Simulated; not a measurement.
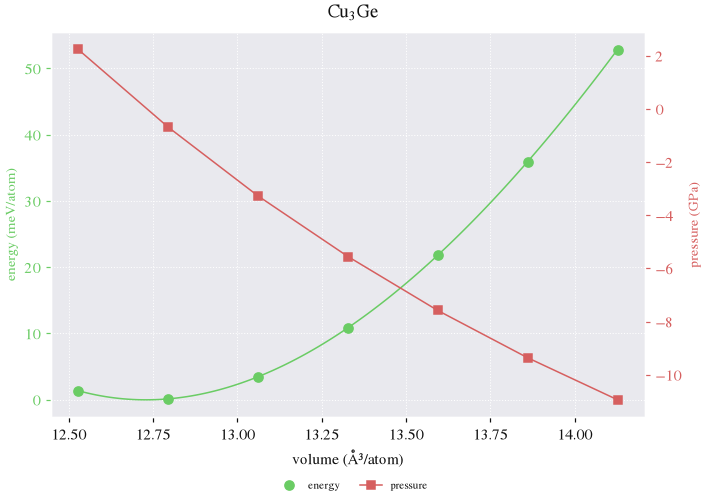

The figure shows the energy and pressure against volume for Cu₃Ge, space group P-6m2 (No. 187).

Cell as given: a = 2.728 Å, b = 2.728 Å, c = 8.269 Å, α = 90.00°, β = 90.00°, γ = 120.00°; 4 atoms.

How it was computed, with an electronic-structure code: all-electron LAPW DFT, no spin polarisation; energies at scaled volumes of the given cell, shape and fractions fixed, counted from the fit's minimum, third-order Birch-Murnaghan fit. Level: PBEsol.

k mesh 11×11×4; occupations Fermi–Dirac; smearing width 0.05 eV; potentials all electron LAPW, scalar relativistic; program settings basis error eV/atom 0.001.

How stiff is the solid, and where is its volume at rest?

A third-order Birch–Murnaghan fit gives V0 = 12.73 Å³/atom, B0 = 135 GPa and B′ = 4.9.

Read off the course of the pressure.

It falls from 2.24 GPa at volume 12.53 Å³/atom to −10.94 GPa at 14.13 Å³/atom, and changes sign near 12.73 Å³/atom.

Keep in mind: the atomic fractions, and in a volume scan the shape, are frozen while scaling, which makes layered, chain and framework solids too stiff.

The computed values:

```json
{"volume (Å³/atom)": "12.53", "energy (meV/atom)": "1.38", "pressure (GPa)": "2.24"}
{"volume (Å³/atom)": "12.79", "energy (meV/atom)": "0.14", "pressure (GPa)": "-0.68"}
{"volume (Å³/atom)": "13.06", "energy (meV/atom)": "3.47", "pressure (GPa)": "-3.27"}
{"volume (Å³/atom)": "13.33", "energy (meV/atom)": "10.85", "pressure (GPa)": "-5.55"}
{"volume (Å³/atom)": "13.59", "energy (meV/atom)": "21.82", "pressure (GPa)": "-7.58"}
{"volume (Å³/atom)": "13.86", "energy (meV/atom)": "35.94", "pressure (GPa)": "-9.36"}
{"volume (Å³/atom)": "14.13", "energy (meV/atom)": "52.86", "pressure (GPa)": "-10.94"}
```

Time and hardware: the PBEsol equation of state behind this (4 atoms in its input) needed 5 min (wall time) on 2 threads of Arm Neoverse V2. The host was shared, so the time is rough. The program was a development build.
